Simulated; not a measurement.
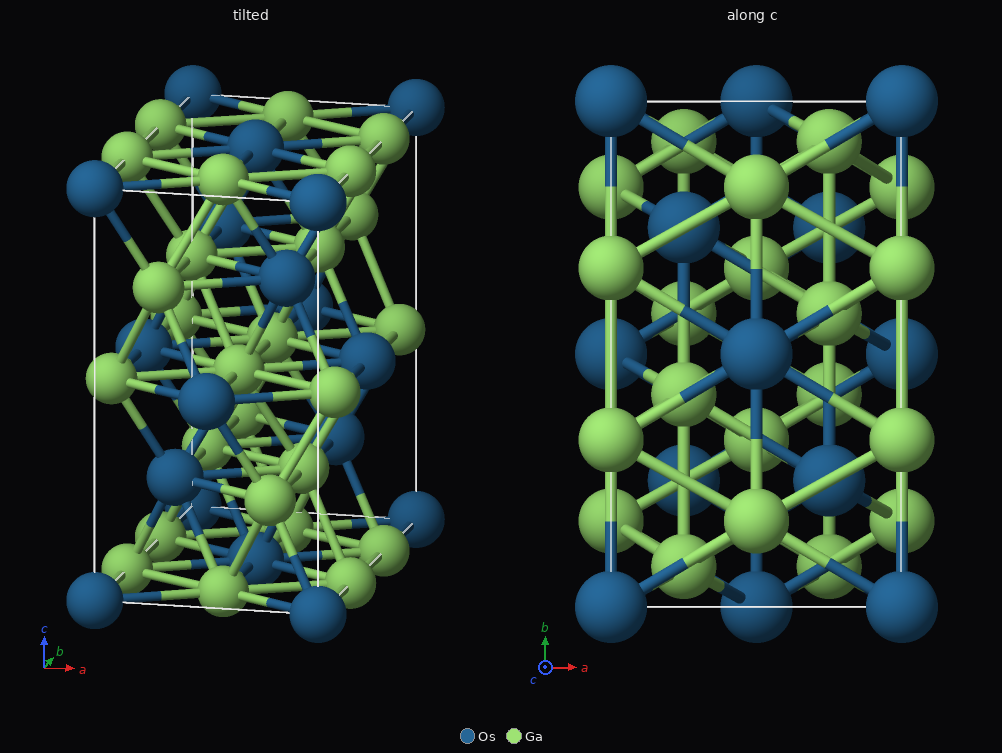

Drawn in the ball-and-stick manner and seen slightly off an axis and along the c axis. The box is the conventional unit cell; atoms on or close to its faces, edges and corners are drawn wherever they repeat. Cell: a = 4.79 Å, b = 8.33 Å, c = 8.84 Å, α = 90.00°, β = 90.00°, γ = 90.00°.

The geometry is that of a structure as deposited in the Crystallography Open Database, scaled to 103.1 % of the listed volume, without relaxation. It was run through an electronic-structure code as a DFT input.

Q: Describe the arrangement of the atoms.

A: The formula is Ga$_{2}$Os. It is face-centred orthorhombic, space group Fddd (No. 70). The cell has 24 atoms, namely 16 Ga, 8 Os. Os bonds to ten Ga at about 2.6 to 2.8 Å. Around each Ga lie five Os and five Ga (about 2.6 to 2.8 Å to Os, 2.6 to 2.8 Å to Ga). The bonds build a three-dimensional framework.

The numbers come from an electronic-structure code, DFT, PAW plane waves, r2SCAN, using a cutoff energy of 500 eV, k-points about 0.21 Å⁻¹ apart, Gaussian smearing of 0.082 eV, no spin polarisation.

Q: Does it come out as a metal, or with a gap?

A: A semiconductor at this level, with a gap of 0.80 eV on the k-mesh.

Q: How charged are the atoms, by the Bader scheme?

A: Ga +0.44 e; Os -0.87 e.

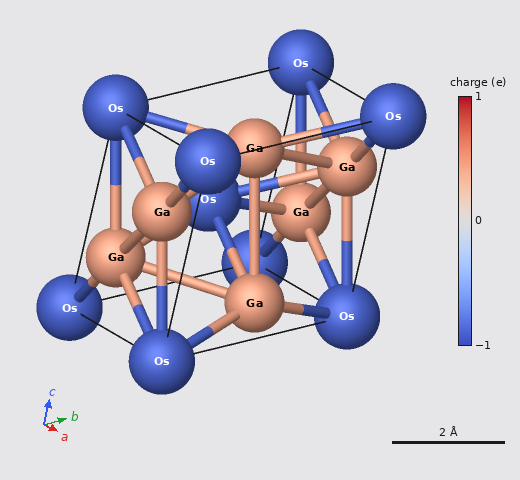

The atoms coloured by those charges. The run's cell of 6 atoms is drawn, so axes and origin can differ from the first picture.

Q: Do the forces and the stress vanish for this geometry?

A: No. The largest force is 0.11 eV/Å, on Ga. The pressure is -7.2 GPa, so the cell would contract.

Timing: the run behind this (6 atoms in its input) took 2.6 min (wall time) on one thread of Arm Neoverse V1, with a peak memory of 0.81 GiB. Command: `dft run input.yaml --threads 1 --pin off --max-ram 2560MiB --backend cpu --events-out ev --progress --plain --runs-dir out`. The host was shared, and the program was a development build.
